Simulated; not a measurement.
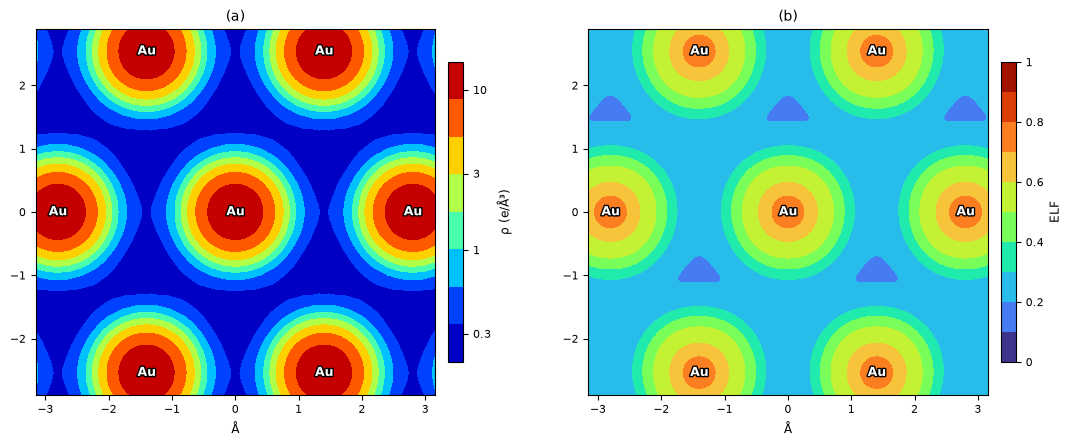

Figure. Au. (a) valence electron density; (b) ELF on the (001) plane of the conventional cell.

Space group Cmcm; a cell that goes back to a database of computed crystals (as listed there, or changed since), not necessarily the ambient phase; computed pressure about −2 GPa in this cell.

Level of theory: Kohn-Sham DFT of a periodic cell, PBEsol, built-in PAW.

Core electrons are frozen (PAW), and the valence fields are smoothed inside the atomic spheres.

```
Au
1.0
     2.80368    0.00000    0.00000
     0.00000    5.07756    0.00000
     0.00000    0.00000    4.86033
Au
4
Direct
  0.00000 0.66533 0.75000
  0.50000 0.16533 0.75000
  0.00000 0.33467 0.25000
  0.50000 0.83467 0.25000
```

Question: What does the map show?

Answer: The plane passes through Au nuclei. Au–Au (2.80 Å): ρ is about 0.33 e/Å³ halfway; the ELF is about 0.20 at the midpoint: no shared electron pair shows on this line. Au–Au (2.90 Å): ρ at the midpoint is about 0.27 e/Å³; the ELF is about 0.20 at the midpoint (no shared electron pair shows on this line). Between the atoms the lowest density in this plane is 0.2 e/Å³. The features right at Au lie inside the PAW spheres, where the map follows smoothed inner orbitals and isn't to be read closely.

Question: Does the calculation give a band gap?

Answer: It is gapless in this calculation (a metal or semimetal).

Timing: a run of the PBEsol single point behind this (2 atoms in its input) took 4.2 s of wall time on one thread of Intel Xeon at 2.3 GHz, with a peak memory of 0.4 GiB. The command was `dft run input.yaml --threads 1 --pin off --max-ram 3584MiB --backend cpu --events-out ev --progress --plain --runs-dir out`. The host was shared, and the program was a development build.
